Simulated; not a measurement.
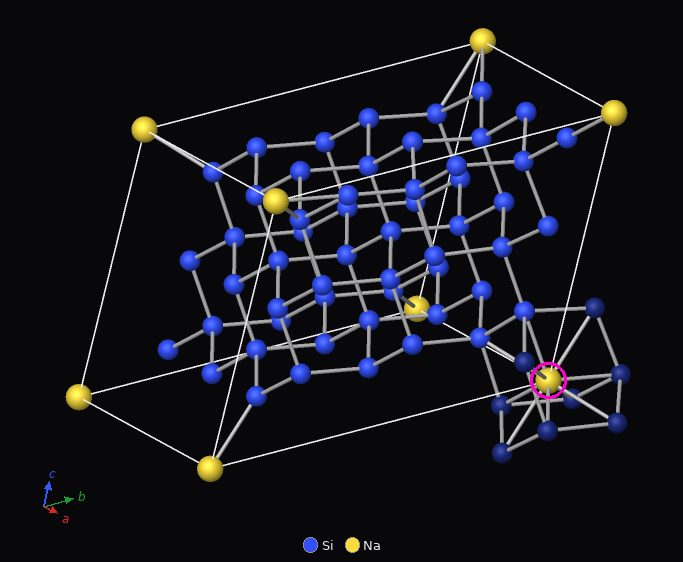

Shown here is a ball-and-stick view of the crystal, taken slightly off an axis. The edges of the simulation cell are marked. The neighbours of the ringed atom that lie outside the box are added in fainter colours.

The composition is NaSi54.

Q: How do the bonded atoms link up through the crystal?

A: The bonds build a three-dimensional framework.

Q: Identify the circled atom and its coordination.

A: It is the only sodium atom in the cell, bonded to ten Si.

Its origin is a structure listed in the Materials Project, repeated into a supercell with a point defect put in. Later steps of the study changed the cell or its atoms. The atoms were relaxed in a fixed cell with the program, DFT PBE, scalar-relativistic, plane waves, PAW.

Timing: the PBE relaxation behind this (55 atoms in its input) took 30 s on 8 threads of AMD EPYC 9R45 (Zen 5), with a peak memory of 7.5 GiB. The host was shared with other jobs. The program was a development build.
